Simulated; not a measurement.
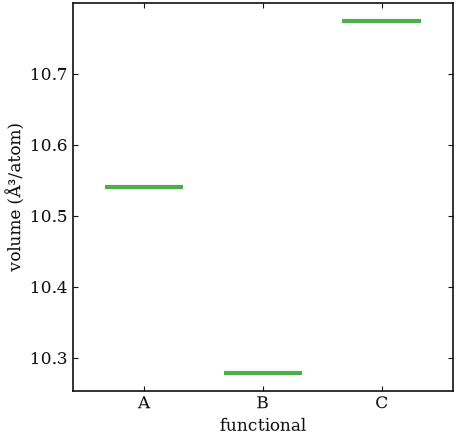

The figure shows the volume by functional for TaN, space group Fm-3m (No. 225). The labels are replaced by letters. In alphabetical order the cases are: LDA; PBE; PBE+D3(BJ).

The cell holds 2 atoms.

How it was computed, with an electronic-structure code: volume and cell lengths of one structure relaxed by several density functionals; plane waves with PAW datasets, Γ-centred k mesh. All runs: no spin polarisation.

```tsv
setting	value
occupations	Gaussian
smearing width	0.1 eV
```

The space group named is that of the starting cell.

Q: Which letter stands for which functional?

A: A: PBE+D3(BJ) (10.5 Å³/atom); B: LDA (10.3 Å³/atom); C: PBE (10.8 Å³/atom).

Timing: 3 of the runs behind this needed 5.5 to 23 s of wall time each, on 1 to 2 threads of Arm Neoverse V2 or Intel Xeon Platinum 8375C (Ice Lake). Shared hosts; development build.
